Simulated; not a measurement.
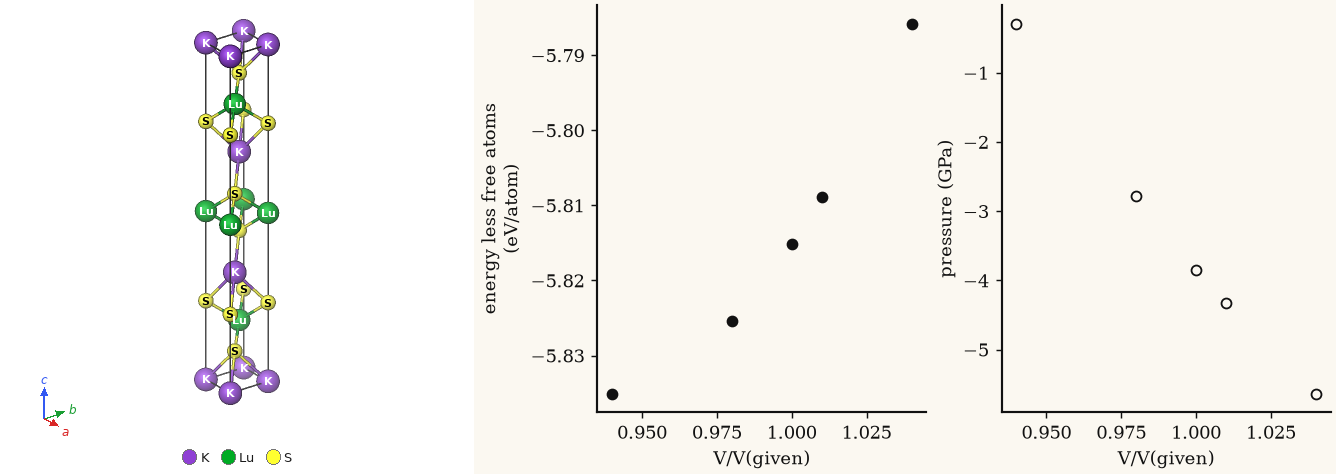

The picture above shows the energy less free atoms and pressure against V/V(given) for KLuS₂, space group R-3m (No. 166). The conventional cell is drawn beside the plot.

The given structure:
```
CELL_PARAMETERS angstrom
1.97450 1.13998 7.29033
-1.97450 1.13998 7.29033
0.00000 -2.27996 7.29033
ATOMIC_POSITIONS crystal
K 0.00000 0.00000 0.00000
Lu 0.50000 0.50000 0.50000
S 0.23369 0.23369 0.23369
S 0.76631 0.76631 0.76631
```

How it was computed, with an electronic-structure code: periodic Kohn-Sham DFT of a crystal at fixed atoms, scaled to the stated factor times the given cell; pressure positive in compression, energy less spherical unpolarised free atoms. Level: LDA.

```csv
setting,value
method,all-electron LAPW
relativity,scalar
k mesh,7×7×7
occupations,Fermi–Dirac
smearing width,0.01 eV
basis error target,1 (meV/atom)
nucleus,Gaussian
```

V(given) is 24.61 Å³/atom.

Question: Read off the course of the energy less free atoms.

Answer: It rises from −5.8351 eV/atom at V/V(given) 0.94 to −5.7858 eV/atom at 1.04.

Question: Read off the course of the pressure.

Answer: It falls from −0.291 GPa at V/V(given) 0.94 to −5.639 GPa at 1.04.

Limits of the calculation: no spin-orbit coupling on heavy atoms; the volumes run don't bracket the minimum of the energy, so any equilibrium value is extrapolated; the atomic fractions, and in a volume scan the shape, are frozen while scaling, which makes layered, chain and framework solids too stiff.

Run times: 5 timed runs behind this (inputs of 4 atoms) took 27 to 40 s of wall time each (median 29 s), on one thread of Intel Xeon 6975P-C (Granite Rapids). Launch command: `dft run input.yaml --threads 1 --pin off --max-ram 4096MiB --backend cpu --events-out ev --progress --plain --runs-dir out`. The hosts were shared, so the times are rough. The program was a development build.
